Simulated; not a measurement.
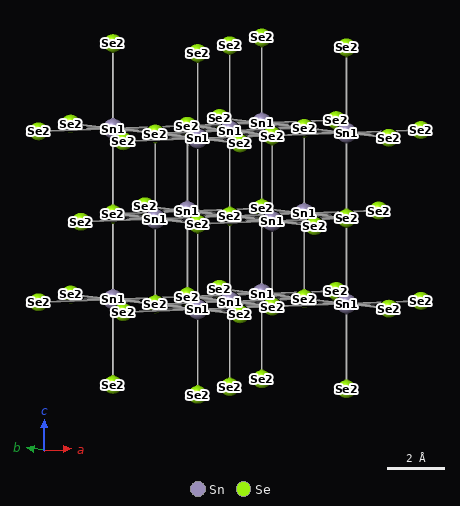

This is solid SnSe (built on the SnSe-type type). Style: ball-and-stick. Shown: the conventional cell (4 times the calculation's cell), from a free direction. Lengths and directions refer to the drawn axes.

Theory: DFT PBE, scalar-relativistic, plane waves, PAW. Settings: plane-wave cutoff 420 eV; k-point mesh 10 × 10 × 10; occupations gaussian; smearing width 0.05 eV; no spin polarisation.

The variant: All lengths are scaled by +0.7 % (volume +2.0 %), the atoms keeping their fractional coordinates. No relaxation follows.

Input
```yaml
crystal:
  lattice:
    - [0.0, 3.0506053315, 3.0506053315]
    - [3.0506053315, 0.0, 3.0506053315]
    - [3.0506053315, 3.0506053315, 0.0]
  atoms:
    - { symbol: Sn, position: [0.0, 0.0, 0.0] }
    - { symbol: Se, position: [0.5, 0.5, 0.5] }
basis:
  ecutwfc: 420
  ecutrho_ratio: 4
kpoints:
  mp_grid: { grid: [10, 10, 10] }
hamiltonian:
  xc: pbe
scf:
  occupations: { method: gaussian, width: 0.05 }
output:
  forces: true
  stress: true
  eigenvalues: true
```

Command:
```bash
dft run input.yaml --threads 2 --pin off --max-ram 2662MiB --backend cpu --events-out ev --progress --plain --runs-dir out
```

Q: What does the calculation give for the changed structure?

A: Among the bonded contacts that change: Se–Sn 3.031 → 3.051 Å. The space group stays Fm-3m (No. 225). It costs 1.6 meV per atom. The pressure goes from 0.0 to −0.9 GPa. All forces vanish by symmetry.
